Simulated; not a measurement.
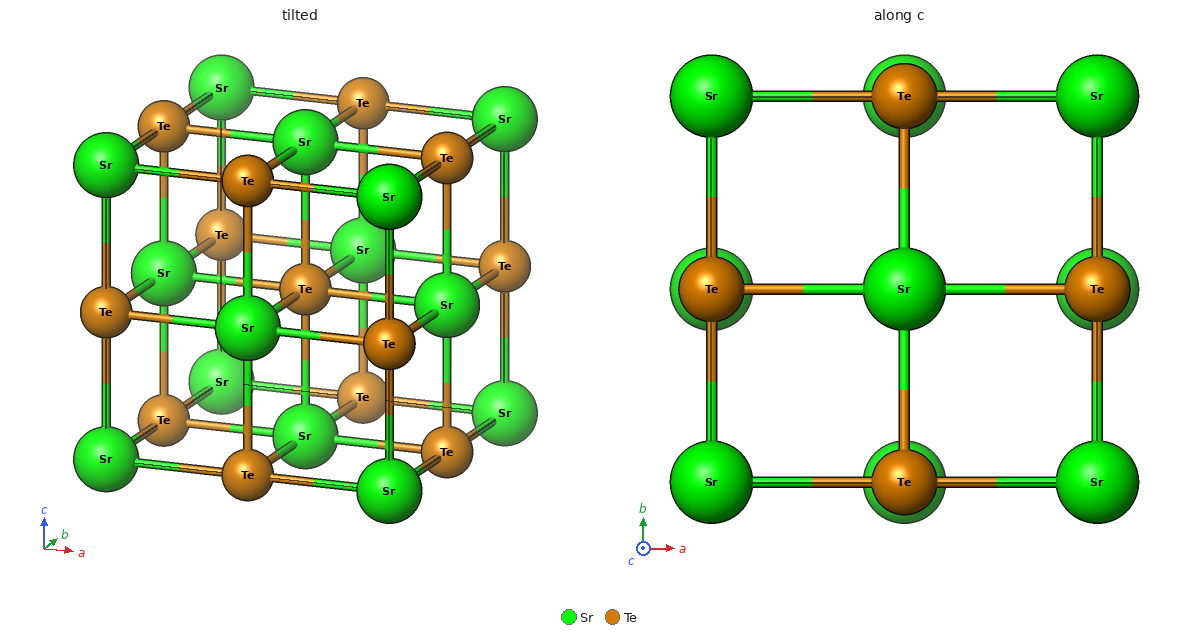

Structure drawing (ball-and-stick), viewed slightly off an axis and along the c axis. The conventional unit cell is drawn as a box.

SrTe, rock salt (NaCl type), space group Fm-3m (No. 225), a = 6.705 Å, b = 6.705 Å, c = 6.705 Å, α = 90.00°, β = 90.00°, γ = 90.00°. The structure was taken from a structure listed in the Materials Project. Earlier steps of the study may have refined or changed the cell and positions. The program was used for an electronic-structure calculation on it.

This one geometry was computed with an electronic-structure code (DFT, plane waves, PAW) at six levels of theory: PBE, HSE06, PBE0, dielectric-dependent PBE0 (fraction 1/eps_inf of PBE), Hartree-Fock and r2SCAN. It was relaxed beforehand with r2SCAN.

### Which level gives the highest pressure at this volume, and what does that say about its equilibrium volume?

Highest: Hartree-Fock (4.0 GPa), which points to the largest equilibrium volume. Lowest, with the smallest volume: PBE (0.2 GPa), HSE06 (-0.1 GPa), PBE0 (-0.1 GPa), dielectric-dependent PBE0 (fraction 1/eps_inf of PBE) (0.0 GPa) and r2SCAN (0.0 GPa). Levels within 0.5 GPa of each other can't be told apart.

### How does the band gap change with the level of theory?

PBE: a gap of 1.77 eV, indirect; r2SCAN: a gap of 2.17 eV, indirect; HSE06: a gap of 2.49 eV, indirect; dielectric-dependent PBE0 (fraction 1/eps_inf of PBE): a gap of 2.69 eV, indirect; PBE0: a gap of 3.15 eV, indirect; Hartree-Fock: a gap of 7.80 eV, indirect.

### Collect the results in a table.

| level | cutoff (eV) | k-mesh of the run's cell | gap (eV) | pressure (GPa) |
| --- | --- | --- | --- | --- |
| PBE | 420 | 6×6×6 | 1.77 | 0.2 |
| HSE06 | 420 | 4×4×4 | 2.49 | -0.1 |
| PBE0 | 420 | 4×4×4 | 3.15 | -0.1 |
| dielectric-dependent PBE0 (fraction 1/eps_inf of PBE) | 420 | 4×4×4 | 2.69 | 0.0 |
| Hartree-Fock | 420 | 4×4×4 | 7.80 | 4.0 |
| r2SCAN | 500 | 6×6×6 | 2.17 | 0.0 |

Gaps are taken on the k-mesh, the band path or extra points of each run.

Timing: 6 timed runs behind this (inputs of 2 atoms) took 1.5 to 20 s of wall time each (median 13 s), on 2 threads of AMD EPYC 7R13 (Zen 3), plus one NVIDIA H100 GPU for 4 of the runs. Among them: PBE band structure, 1.5 s on 2 threads; r2SCAN single point, 2.2 s on 2 threads; HSE06 single point, 13 s on one NVIDIA H100 GPU, with 2 threads; PBE0 single point, 14 s on one NVIDIA H100 GPU, with 2 threads. The times give a sense of scale, and aren't a controlled comparison. The hosts were shared, so the times are rough. The program was a development build.
